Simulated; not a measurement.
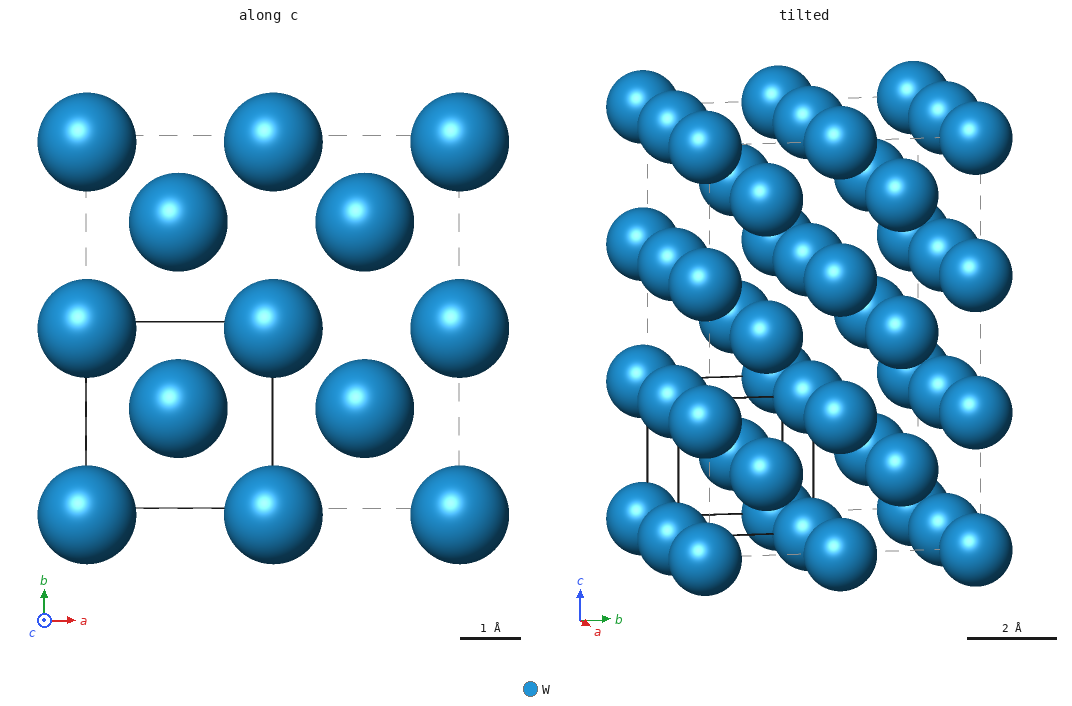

A spheres-only rendering, viewed along the c axis and slightly off an axis. Solid lines give the unit cell, repeated here 2×2×3 times.

W, a = 3.15 Å, b = 3.15 Å, c = 3.15 Å, α = 90.00°, β = 90.00°, γ = 90.00°.

The calculation used DFT PBEsol, scalar-relativistic, plane waves, PAW, with an energy cutoff of 420 eV, k-points about 0.20 Å⁻¹ apart, Gaussian smearing of 0.15 eV, no spin polarisation.

Question: Metal or not?

Answer: No gap: in this calculation bands cross the Fermi level.

Question: What is the computed pressure?

Answer: The computed pressure is 5.7 GPa (compressed: it would expand). The stress isn't hydrostatic: its largest component is 6.8 GPa in size.

It goes back to a measured structure from the Crystallography Open Database. The cell was then strained or its atoms displaced on purpose. It went into a calculation with the program.

At this level of theory the cell isn't at rest (compressed, at 6 GPa and force components up to 2.4 eV/Å), so its distances can differ from those at equilibrium, the more so the softer the solid.

Cost: the PBEsol single point behind this (2 atoms in its input) needed 12 s of wall time on one thread of Arm Neoverse V2, with a peak memory of 0.48 GiB. Command: `dft run input.yaml --threads 1 --pin off --max-ram 2560MiB --backend cpu --events-out ev --progress --plain --runs-dir out`. The host was shared with other jobs. The program was a development build.
